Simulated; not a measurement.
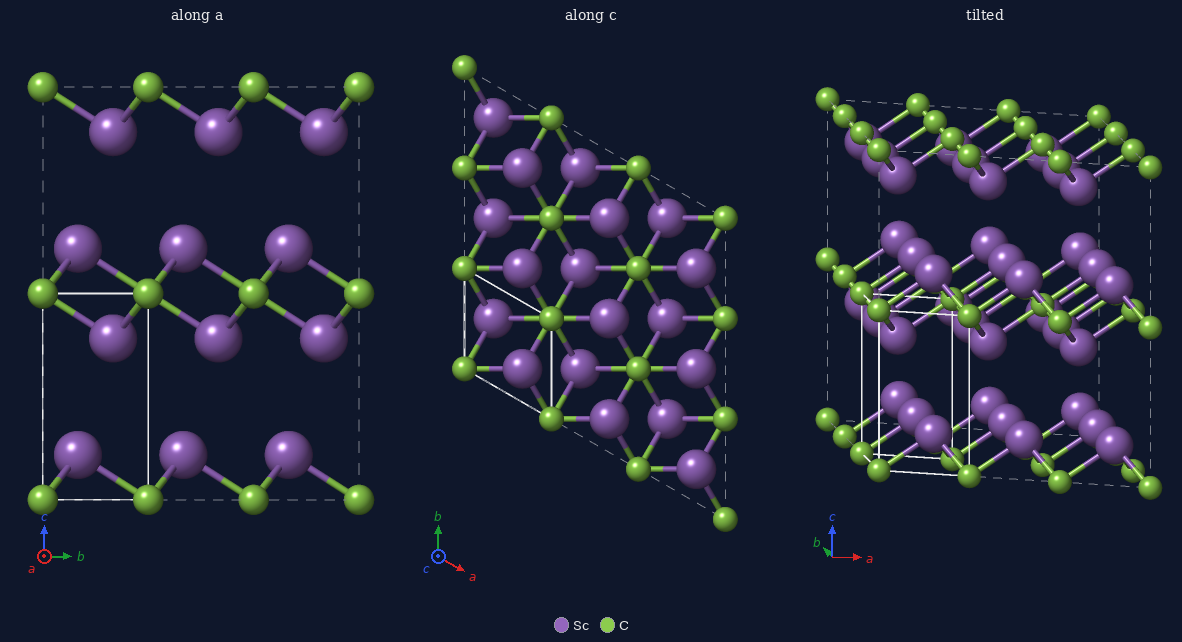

An orthographic ball-and-stick view of the structure, along the a axis, along the c axis and slightly off an axis. 3×3×2 cells are drawn; the solid outline is the conventional unit cell. Cell: a = 3.333 Å, b = 3.333 Å, c = 5.650 Å, α = 90.00°, β = 90.00°, γ = 120.00°.

The structure is one of Sc$_{2}$C. The symmetry is that of P-3m1 (No. 164), on a primitive hexagonal lattice. The cell has 3 atoms, namely 2 Sc, 1 C. The neighbours of Sc are three C in a trigonal pyramidal arrangement at about 2.3 Å. The neighbours of C are six Sc in an octahedral arrangement at about 2.3 Å. The contacts within bonding distance build Sc2C layers parallel to (001).

Starting structure: a structure listed in the Materials Project. Earlier steps of the study may have refined or changed the cell and positions. A calculation with the program used it as input.

Timing: the PBEsol single point behind this (3 atoms in its input) needed 1.4 s on one thread (processor not recorded). The program was a development build.
